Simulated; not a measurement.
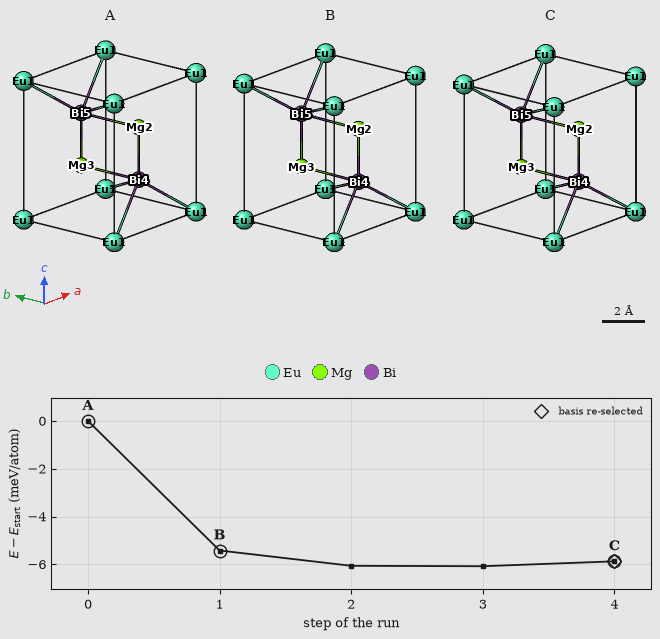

Frames of a relaxation of a crystal of EuMg2Bi2 (set up in P-3m1), marked on the history of the run. The picture is a ball-and-stick view of the cell of the calculation, seen from a free direction.

Computed with DFT PBEsol, scalar-relativistic, plane waves, PAW.

Input
```yaml
crystal:
  lattice:
    - [4.78745386, 0.0, 0.0]
    - [-2.39372693, 4.14605667, 0.0]
    - [0.0, 0.0, 7.86253487]
  atoms:
    - { symbol: Eu, position: [0.0, 0.0, 0.0], spin: 7.57 }
    - { symbol: Mg, position: [0.6666666667, 0.3333333333, 0.6276] }
    - { symbol: Mg, position: [0.3333333333, 0.6666666667, 0.3724] }
    - { symbol: Bi, position: [0.6666666667, 0.3333333333, 0.24992] }
    - { symbol: Bi, position: [0.3333333333, 0.6666666667, 0.75008] }
basis:
  ecutwfc: 420
kpoints:
  mp_grid: { grid: [9, 9, 4] }
hamiltonian:
  xc: pbesol
scf:
  occupations: { method: gaussian, width: 0.05 }
  lower_state_search: "off"
output:
  forces: true
  stress: true
  eigenvalues: true
  populations: true
  hubbard: { sites: [{ species: Eu, l: f }] }
magnetization:
  spin_polarized: true
relax:
  adjacent_minimum: "off"
  f_tol: 0.005
  max_steps: 80
  cell: { stress_tol: 0.05 }
```

Command:
```bash
dft run input.yaml --threads 8 --pin off --max-ram 14336MiB --backend cpu --events-out ev --progress --plain --runs-dir out
```

**What happens along the run?**

After 3 accepted moves (4 points after the start) the energy has fallen by 5.9 meV per atom. The largest force component goes from 0.2 to 0.00058 eV/Å. Pressure: −0.88 GPa at the start and 0.00 GPa at the end. The SCF was repeated once at an unchanged geometry on a basis and grid sized afresh for the cell, which shifted the energy by 0.2 meV per atom at most. The largest moves relative to the cell, 0.057 Å, are those of Bi4 and Bi5. Bi4 goes along −c. By element the largest moves are Bi 0.057 Å, Mg 0.021 Å. Eu stays in place. The volume changes by −3.1 %, with a = b 4.787 → 4.772 Å (−0.3 %), c 7.863 → 7.666 Å (−2.5 %). Some distances before and after: Eu1–Bi4 3.391 → 3.324 Å, Mg2–Bi5 2.927 → 2.923 Å. The space group stays P-3m1 (No. 164). Cost: 10 s on 8 threads of AMD EPYC 9R45 96-Core Processor (Zen 5), on a shared host, peak memory 1 GiB. Energy changes below include the shifts from bases selected anew. From step 0 to 1: Bi atoms move most (0.07 Å), volume −3.0 %, energy −5.4 meV per atom. From step 1 to 4: volume −0.2 %, energy −0.5 meV per atom.

Limits of the set-up: 4f states are treated without a Hubbard U.
